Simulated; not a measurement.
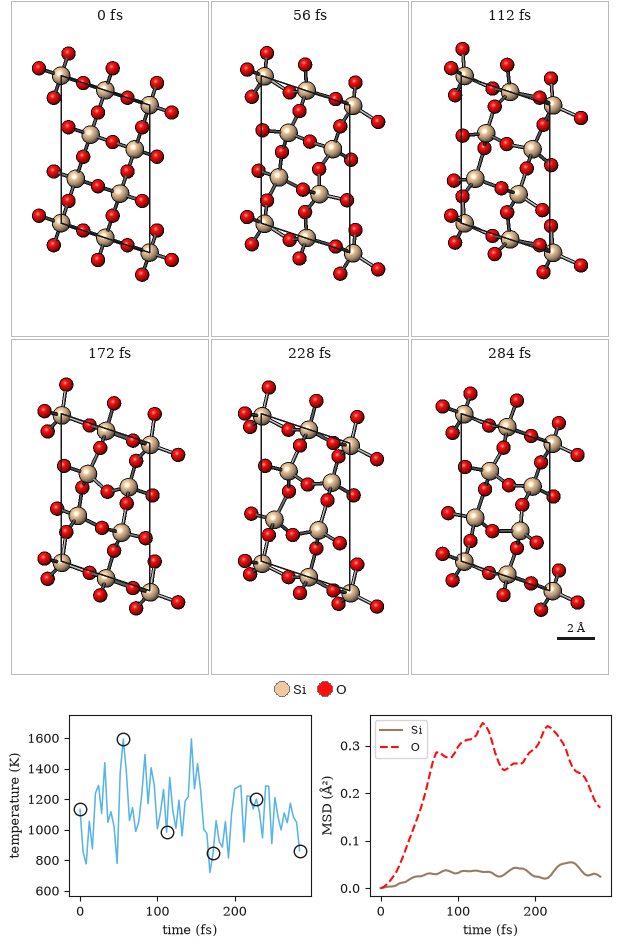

Molecular dynamics of an 18-atom cell of SiO2 (set up in Fd-3m), 284 fs long. Frames and the history of the run. The picture is a ball-and-stick view of the simulation cell, seen along the b axis. Bonds to atoms that aren't drawn are left out.

Theory: DFT PBE, scalar-relativistic, plane waves, PAW. Run with plane-wave cutoff 420 eV; k-point mesh 2 × 2 × 2; Fermi-Dirac smearing 0.103 eV; volume 1.04 times that of the reference crystal; Langevin thermostat (NVT); set temperature 1200 K; time step 4 fs; friction 0.05 per fs.

Input
```yaml
crystal:
  lattice:
    - [0.0, 3.6068474776, -3.6068474776]
    - [7.2136949552, 0.0, 0.0]
    - [-3.6068474776, -7.2136949552, -3.6068474776]
  atoms:
    - { symbol: Si, position: [0.0, 0.5, 0.0] }
    - { symbol: Si, position: [0.3333333333, 0.8333333333, 0.6666666667] }
    - { symbol: Si, position: [0.6666666667, 0.1666666667, 0.3333333333] }
    - { symbol: Si, position: [0.8333333333, 0.5833333333, 0.6666666667] }
    - { symbol: Si, position: [0.1666666667, 0.9166666667, 0.3333333333] }
    - { symbol: Si, position: [0.5, 0.25, 0.0] }
    - { symbol: O, position: [0.9166666667, 0.5416666667, 0.8333333333] }
    - { symbol: O, position: [0.25, 0.875, 0.5] }
    - { symbol: O, position: [0.5833333333, 0.2083333333, 0.1666666667] }
    - { symbol: O, position: [0.0833333333, 0.7083333333, 0.1666666667] }
    - { symbol: O, position: [0.4166666667, 0.0416666667, 0.8333333333] }
    - { symbol: O, position: [0.75, 0.375, 0.5] }
    - { symbol: O, position: [0.75, 0.375, 0.0] }
    - { symbol: O, position: [0.0833333333, 0.7083333333, 0.6666666667] }
    - { symbol: O, position: [0.4166666667, 0.0416666667, 0.3333333333] }
    - { symbol: O, position: [0.25, 0.375, 0.0] }
    - { symbol: O, position: [0.5833333333, 0.7083333333, 0.6666666667] }
    - { symbol: O, position: [0.9166666667, 0.0416666667, 0.3333333333] }
basis:
  ecutwfc: 420
kpoints:
  mp_grid: { grid: [2, 2, 2], shift: [0.5, 0.5, 0.5] }
hamiltonian:
  xc: pbe
scf:
  occupations: { method: fermi_dirac, width: 0.1034 }
  lower_state_search: "off"
  convergence: { dr2_threshold: 1.0e-07 }
output:
  forces: true
  stress: true
md:
  timestep: 4.0
  n_steps: 71
  ensemble: nvt_langevin
  temperature: 1200.0
  initial_velocities: maxwell_boltzmann
  seed: 89077
  friction: 0.05
```

Run as
```bash
dft run input.yaml --threads 4 --pin off --max-ram 5120MiB --backend cpu --events-out ev --progress --plain --runs-dir out
```

Q: What do the frames and curves show?

A: Over the second half the temperature averages 1101 K (spread ±182 K). The potential energy in the second half lies on average 60.9 meV per atom above the first frame. The mean pressure there is 0.8 GPa. In the second half of the run the atoms are, in the root-mean-square, this far from where they began (common drift taken out): O 0.52 Å, Si 0.19 Å. Against the typical shortest distance between atoms in the first frame, about 1.6 Å, the O atoms make wide excursions, while the Si atoms stay at their sites; the run is too short to say whether this is diffusion. The time step of 4 fs is long for the fastest vibrations here (lightest element oxygen).

Timing: the PBE dynamics run behind this (18 atoms in its input) took 4.5 min on 4 threads of Arm Neoverse N1, with a peak memory of 0.65 GiB. The host was shared, and the program was a development build.
